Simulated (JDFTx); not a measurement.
## Run report: Ca, geometry relaxation (part 2 of 2)

Ca (Fm-3m, 1 atom in the cell); Kohn-Sham DFT of a periodic cell, BLYP, SG15-PBE-1.2, no spin polarisation (JDFTx 1.7.0 (patched build)); cutoff 1088.45 eV, 4×4×4 k-mesh, fermi-dirac of 0.05 eV. The structure derives from an entry of the Crystallography Open Database.

Geometry of the input (Å; fractional positions):
```
0.0000  2.7942  2.7942
2.7942  0.0000  2.7942
2.7942  2.7942  0.0000
Ca 0.0000  0.0000  0.0000
```

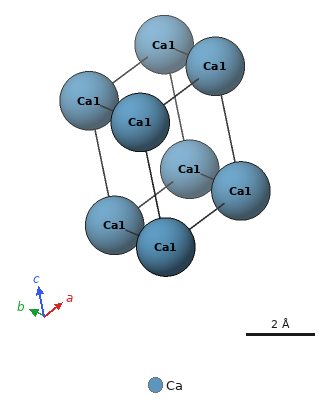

The geometry at step 2 of the log (spheres-only view of the cell of the calculation, seen slightly off an axis; atoms are numbered from 1 in the order of the input).

The program's output, continued:
```
# Stress tensor in Cartesian coordinates [Eh/a0^3]:
[   6.0246e-06            0            0  ]
[            0   6.0246e-06            0  ]
[            0            0   6.0246e-06  ]

# Ionic positions in cartesian coordinates:
ion Ca   0.000000000000000   0.000000000000000   0.000000000000000 1

# Forces in Cartesian coordinates:
force Ca   0.000000000000000  -0.000000000000000   0.000000000000000 1

# Energy components:
   Eewald =      -21.7233402799187054
       EH =       10.1454169579933762
     Eloc =      -27.6456554082200796
      Enl =       -5.3618445090892433
      Exc =       -4.9918750899997590
       KE =       12.7641983122505458
-------------------------------------
     Etot =      -36.8131000169838671
       TS =        0.0002875237553837
-------------------------------------
        F =      -36.8133875407392495

LatticeMinimize: Iter:   1  F: -36.813387540739249  |grad|_K:  4.608e-04  alpha:  1.500e+01  linmin: -1.000e+00

-------- Electronic minimization -----------
Will mix electronic density at each iteration.
	FillingsUpdate:  mu: +0.196102676  nElectrons: 10.000000
	FillingsUpdate:  mu: +0.199786054  nElectrons: 10.000000
SCF: Cycle:  0   F: -36.813223547167972   dF: -3.206e-04   |Residual|: 1.901e-02   |deigs|: 7.213e-05
	FillingsUpdate:  mu: +0.198938112  nElectrons: 10.000000
SCF: Cycle:  1   F: -36.813367728175656   dF: -1.442e-04   |Residual|: 7.187e-03   |deigs|: 3.852e-03
	FillingsUpdate:  mu: +0.198410748  nElectrons: 10.000000
[... 6 further cycles ...]
SCF: Cycle:  8   F: -36.813397125410845   dF: -6.151e-10   |Residual|: 2.236e-05   |deigs|: 1.021e-06
	FillingsUpdate:  mu: +0.198421995  nElectrons: 10.000000
SCF: Cycle:  9   F: -36.813397125912630   dF: -5.018e-10   |Residual|: 1.442e-05   |deigs|: 5.630e-06
SCF: Converged (|Delta E|<1.000000e-09 for 2 iters).

Setting wave functions to eigenvectors of Hamiltonian
# Lattice vectors:
R =
[            0      5.25896      5.25896  ]
[      5.25896            0      5.25896  ]
[      5.25896      5.25896            0  ]
unit cell volume = 290.89

# Strain tensor in Cartesian coordinates:
[   -0.0040372            0            0  ]
[            0   -0.0040372            0  ]
[            0            0   -0.0040372  ]

# Stress tensor in Cartesian coordinates [Eh/a0^3]:
[  6.62924e-07            0            0  ]
[            0  6.62924e-07            0  ]
[            0            0  6.62924e-07  ]

# Ionic positions in cartesian coordinates:
ion Ca   0.000000000000000   0.000000000000000   0.000000000000000 1

# Forces in Cartesian coordinates:
force Ca   0.000000000000000   0.000000000000000  -0.000000000000000 1

# Energy components:
   Eewald =      -21.7954987649901533
       EH =       10.1049950100992199
     Eloc =      -27.5352077137795561
      Enl =       -5.3626895670731090
      Exc =       -4.9935984879041087
       KE =       12.7688894730226217
-------------------------------------
     Etot =      -36.8131100506250846
       TS =        0.0002870752875422
-------------------------------------
        F =      -36.8133971259126298

LatticeMinimize: Iter:   2  F: -36.813397125912630  |grad|_K:  5.021e-05  alpha:  1.000e+00  linmin: -1.000e+00

-------- Electronic minimization -----------
Will mix electronic density at each iteration.
	FillingsUpdate:  mu: +0.198421995  nElectrons: 10.000000
	FillingsUpdate:  mu: +0.198856784  nElectrons: 10.000000
SCF: Cycle:  0   F: -36.813394612704208   dF: -4.210e-06   |Residual|: 2.217e-03   |deigs|: 9.670e-07
	FillingsUpdate:  mu: +0.198754915  nElectrons: 10.000000
SCF: Cycle:  1   F: -36.813396663929687   dF: -2.051e-06   |Residual|: 8.656e-04   |deigs|: 4.554e-04
	FillingsUpdate:  mu: +0.198690383  nElectrons: 10.000000
[... 4 further cycles ...]
SCF: Cycle:  6   F: -36.813397159023893   dF: -8.705e-10   |Residual|: 4.902e-06   |deigs|: 3.849e-06
	FillingsUpdate:  mu: +0.198693955  nElectrons: 10.000000
SCF: Cycle:  7   F: -36.813397159102863   dF: -7.897e-11   |Residual|: 8.742e-06   |deigs|: 2.010e-06
SCF: Converged (|Delta E|<1.000000e-09 for 2 iters).

Setting wave functions to eigenvectors of Hamiltonian
# Lattice vectors:
R =
[            0      5.25692      5.25692  ]
[      5.25692            0      5.25692  ]
[      5.25692      5.25692            0  ]
unit cell volume = 290.553

# Strain tensor in Cartesian coordinates:
[  -0.00442218            0            0  ]
[            0  -0.00442218            0  ]
[            0            0  -0.00442218  ]

# Stress tensor in Cartesian coordinates [Eh/a0^3]:
[ -5.48588e-08            0            0  ]
[            0 -5.48588e-08            0  ]
[            0            0 -5.48588e-08  ]

# Ionic positions in cartesian coordinates:
ion Ca   0.000000000000000   0.000000000000000   0.000000000000000 1

# Forces in Cartesian coordinates:
force Ca  -0.000000000000000   0.000000000000000   0.000000000000000 1

# Energy components:
   Eewald =      -21.8039267839711250
       EH =       10.1002613709464004
     Eloc =      -27.5222861514942494
      Enl =       -5.3627820654886778
      Exc =       -4.9937968654401192
       KE =       12.7694204111683778
-------------------------------------
     Etot =      -36.8131100842793941
       TS =        0.0002870748234661
-------------------------------------
        F =      -36.8133971591028626

LatticeMinimize: Iter:   3  F: -36.813397159102863  |grad|_K:  4.150e-06  alpha:  1.000e+00  linmin:  1.000e+00

-------- Electronic minimization -----------
Will mix electronic density at each iteration.
	FillingsUpdate:  mu: +0.198693955  nElectrons: 10.000000
	FillingsUpdate:  mu: +0.198664568  nElectrons: 10.000000
SCF: Cycle:  0   F: -36.813397151433882   dF: -1.930e-08   |Residual|: 1.481e-04   |deigs|: 5.466e-09
	FillingsUpdate:  mu: +0.198671149  nElectrons: 10.000000
SCF: Cycle:  1   F: -36.813397162200502   dF: -1.077e-08   |Residual|: 6.125e-05   |deigs|: 3.006e-05
	FillingsUpdate:  mu: +0.198675559  nElectrons: 10.000000
SCF: Cycle:  2   F: -36.813397164364901   dF: -2.164e-09   |Residual|: 8.470e-06   |deigs|: 1.967e-05
	FillingsUpdate:  mu: +0.198675051  nElectrons: 10.000000
SCF: Cycle:  3   F: -36.813397164433660   dF: -6.876e-11   |Residual|: 2.107e-06   |deigs|: 2.604e-06
	FillingsUpdate:  mu: +0.198675226  nElectrons: 10.000000
SCF: Cycle:  4   F: -36.813397164444780   dF: -1.112e-11   |Residual|: 5.413e-07   |deigs|: 5.270e-07
SCF: Converged (|Delta E|<1.000000e-09 for 2 iters).

Setting wave functions to eigenvectors of Hamiltonian
LatticeMinimize: 	Wolfe criterion not satisfied: alpha: 1  (E-E0)/|gdotd0|: -4.02616  gdotd/gdotd0: 3.29706 (taking cubic step)

-------- Electronic minimization -----------
Will mix electronic density at each iteration.
	FillingsUpdate:  mu: +0.198675226  nElectrons: 10.000000
	FillingsUpdate:  mu: +0.198666863  nElectrons: 10.000000
SCF: Cycle:  0   F: -36.813397163347155   dF: -2.143e-10   |Residual|: 2.793e-06   |deigs|: 5.690e-10
	FillingsUpdate:  mu: +0.198667098  nElectrons: 10.000000
SCF: Cycle:  1   F: -36.813397164901282   dF: -1.554e-09   |Residual|: 4.105e-05   |deigs|: 9.022e-07
	FillingsUpdate:  mu: +0.198666987  nElectrons: 10.000000
[... 5 further cycles ...]
SCF: Cycle:  7   F: -36.813397165665457   dF: -1.035e-11   |Residual|: 3.607e-06   |deigs|: 7.174e-07
	FillingsUpdate:  mu: +0.198669939  nElectrons: 10.000000
SCF: Cycle:  8   F: -36.813397165672228   dF: -6.771e-12   |Residual|: 7.434e-07   |deigs|: 7.930e-07
SCF: Converged (|Delta E|<1.000000e-09 for 2 iters).

Setting wave functions to eigenvectors of Hamiltonian
LatticeMinimize: 	Wolfe criterion not satisfied: alpha: 1.27359  (E-E0)/|gdotd0|: -4.95127  gdotd/gdotd0: 3.07716 (taking cubic step)

-------- Electronic minimization -----------
Will mix electronic density at each iteration.
	FillingsUpdate:  mu: +0.198669939  nElectrons: 10.000000
	FillingsUpdate:  mu: +0.198660385  nElectrons: 10.000000
SCF: Cycle:  0   F: -36.813397163962520   dF: -2.668e-10   |Residual|: 3.063e-06   |deigs|: 4.008e-10
	FillingsUpdate:  mu: +0.198660645  nElectrons: 10.000000
SCF: Cycle:  1   F: -36.813397165951507   dF: -1.989e-09   |Residual|: 4.664e-05   |deigs|: 9.952e-07
	FillingsUpdate:  mu: +0.198660522  nElectrons: 10.000000
[... 8 further cycles ...]
SCF: Cycle: 10   F: -36.813397166954068   dF: -1.990e-13   |Residual|: 1.674e-06   |deigs|: 1.154e-06
	FillingsUpdate:  mu: +0.198663954  nElectrons: 10.000000
SCF: Cycle: 11   F: -36.813397166955198   dF: -1.130e-12   |Residual|: 6.584e-07   |deigs|: 4.279e-07
SCF: Converged (|Delta E|<1.000000e-09 for 2 iters).

Setting wave functions to eigenvectors of Hamiltonian
LatticeMinimize: 	Wolfe criterion not satisfied: alpha: 1.58436  (E-E0)/|gdotd0|: -5.91824  gdotd/gdotd0: 3.07818 (taking cubic step)

-------- Electronic minimization -----------
Will mix electronic density at each iteration.
	FillingsUpdate:  mu: +0.198663954  nElectrons: 10.000000
	FillingsUpdate:  mu: +0.198644554  nElectrons: 10.000000
SCF: Cycle:  0   F: -36.813397163876644   dF: -8.124e-09   |Residual|: 9.494e-05   |deigs|: 1.516e-09
	FillingsUpdate:  mu: +0.198648785  nElectrons: 10.000000
SCF: Cycle:  1   F: -36.813397168231027   dF: -4.354e-09   |Residual|: 3.978e-05   |deigs|: 1.932e-05
	FillingsUpdate:  mu: +0.198651834  nElectrons: 10.000000
SCF: Cycle:  2   F: -36.813397169150392   dF: -9.194e-10   |Residual|: 5.718e-06   |deigs|: 1.333e-05
	FillingsUpdate:  mu: +0.198651525  nElectrons: 10.000000
SCF: Cycle:  3   F: -36.813397169175403   dF: -2.501e-11   |Residual|: 1.428e-06   |deigs|: 1.688e-06
SCF: Converged (|Delta E|<1.000000e-09 for 2 iters).

Setting wave functions to eigenvectors of Hamiltonian
LatticeMinimize: 	Wolfe criterion not satisfied: alpha: 2.20589  (E-E0)/|gdotd0|: -7.59158  gdotd/gdotd0: 1.94415 (taking cubic step)

-------- Electronic minimization -----------
Will mix electronic density at each iteration.
	FillingsUpdate:  mu: +0.198651525  nElectrons: 10.000000
	FillingsUpdate:  mu: +0.198639091  nElectrons: 10.000000
SCF: Cycle:  0   F: -36.813397168176891   dF: -3.458e-09   |Residual|: 6.098e-05   |deigs|: 6.056e-10
	FillingsUpdate:  mu: +0.198641802  nElectrons: 10.000000
SCF: Cycle:  1   F: -36.813397169982146   dF: -1.805e-09   |Residual|: 2.636e-05   |deigs|: 1.238e-05
	FillingsUpdate:  mu: +0.198643844  nElectrons: 10.000000
SCF: Cycle:  2   F: -36.813397170387312   dF: -4.052e-10   |Residual|: 4.213e-06   |deigs|: 8.940e-06
	FillingsUpdate:  mu: +0.198643576  nElectrons: 10.000000
SCF: Cycle:  3   F: -36.813397170400890   dF: -1.358e-11   |Residual|: 1.044e-06   |deigs|: 1.385e-06
SCF: Converged (|Delta E|<1.000000e-09 for 2 iters).

Setting wave functions to eigenvectors of Hamiltonian
# Lattice vectors:
R =
[            0       5.2573       5.2573  ]
[       5.2573            0       5.2573  ]
[       5.2573       5.2573            0  ]
unit cell volume = 290.616

# Strain tensor in Cartesian coordinates:
[  -0.00434989            0            0  ]
[            0  -0.00434989            0  ]
[            0            0  -0.00434989  ]

# Stress tensor in Cartesian coordinates [Eh/a0^3]:
[  -9.3312e-08            0            0  ]
[            0  -9.3312e-08            0  ]
[            0            0  -9.3312e-08  ]

# Ionic positions in cartesian coordinates:
ion Ca   0.000000000000000   0.000000000000000   0.000000000000000 1

# Forces in Cartesian coordinates:
force Ca  -0.000000000000000   0.000000000000000  -0.000000000000000 1

# Energy components:
   Eewald =      -21.8023436416906122
       EH =       10.1011187167143728
     Eloc =      -27.5246677846625012
      Enl =       -5.3627549477631034
      Exc =       -4.9937538471557286
       KE =       12.7692913832562578
-------------------------------------
     Etot =      -36.8131101213013139
       TS =        0.0002870490995762
-------------------------------------
        F =      -36.8133971704008900

LatticeMinimize: Iter:   4  F: -36.813397170400890  |grad|_K:  7.060e-06  alpha:  2.617e+00  linmin: -1.000e+00
LatticeMinimize: Converged (|Delta F|<1.000000e-06 for 2 iters).

Dumping 'run.eigStats' ...
	eMin: -1.358010 at state 0 ( [ +0.000000 +0.000000 +0.000000 ] spin 0 )
	HOMO: +0.191115 at state 2 ( [ +0.000000 +0.000000 +0.500000 ] spin 0 )
	mu  : +0.198644
	LUMO: +0.200031 at state 7 ( [ +0.250000 +0.500000 -0.250000 ] spin 0 )
	eMax: +0.374141 at state 7 ( [ +0.250000 +0.500000 -0.250000 ] spin 0 )
	HOMO-LUMO gap: +0.008916
	Optical gap  : +0.035549 at state 6 ( [ +0.000000 +0.500000 +0.500000 ] spin 0 )
Done!
```

Trajectory as extended XYZ (Å, eV, eV/Å), 5 frames, from step=0 to step=4:
```
1
Lattice="0.0000 2.7942 2.7942 2.7942 0.0000 2.7942 2.7942 2.7942 0.0000" Properties=species:S:1:pos:R:3:forces:R:3 step=0 energy=-1001.74319
Ca    0.0000    0.0000    0.0000    0.0000   0.0000   0.0000
1
Lattice="0.0000 2.7922 2.7922 2.7922 0.0000 2.7922 2.7922 2.7922 0.0000" Properties=species:S:1:pos:R:3:forces:R:3 step=1 energy=-1001.74331
Ca    0.0000    0.0000    0.0000    0.0000   0.0000   0.0000
1
Lattice="0.0000 2.7829 2.7829 2.7829 0.0000 2.7829 2.7829 2.7829 0.0000" Properties=species:S:1:pos:R:3:forces:R:3 step=2 energy=-1001.74357
Ca    0.0000    0.0000    0.0000    0.0000   0.0000   0.0000
1
Lattice="0.0000 2.7818 2.7818 2.7818 0.0000 2.7818 2.7818 2.7818 0.0000" Properties=species:S:1:pos:R:3:forces:R:3 step=3 energy=-1001.74357
Ca    0.0000    0.0000    0.0000    0.0000   0.0000   0.0000
1
Lattice="0.0000 2.7820 2.7820 2.7820 0.0000 2.7820 2.7820 2.7820 0.0000" Properties=species:S:1:pos:R:3:forces:R:3 step=4 energy=-1001.74357
Ca    0.0000    0.0000    0.0000    0.0000   0.0000   0.0000
```

Key numbers:

- outcome: converged
- space group (tolerance 0.01 Å): Fm-3m (225)
- electrons treated: 10
- free energy: −1001.7436 eV
- Fermi energy: 5.405 eV
- gap on the k-point mesh: none (metallic)
- pressure: 0.00 GPa
- final volume: 43.06 Å³
- largest force (length of the vector) at the end: under 0.001 eV/Å
- final cell: a = 3.934 Å, b = 3.934 Å, c = 3.934 Å, α = 60.00°, β = 60.00°, γ = 60.00°

Notes:

Points of doubt noted for this run: coarse mesh. The k-point mesh is coarse for a cell of this size, so the results may not be converged.

Hardware: one thread of AMD EPYC 9R45 (Zen 5). The host was shared with other jobs.
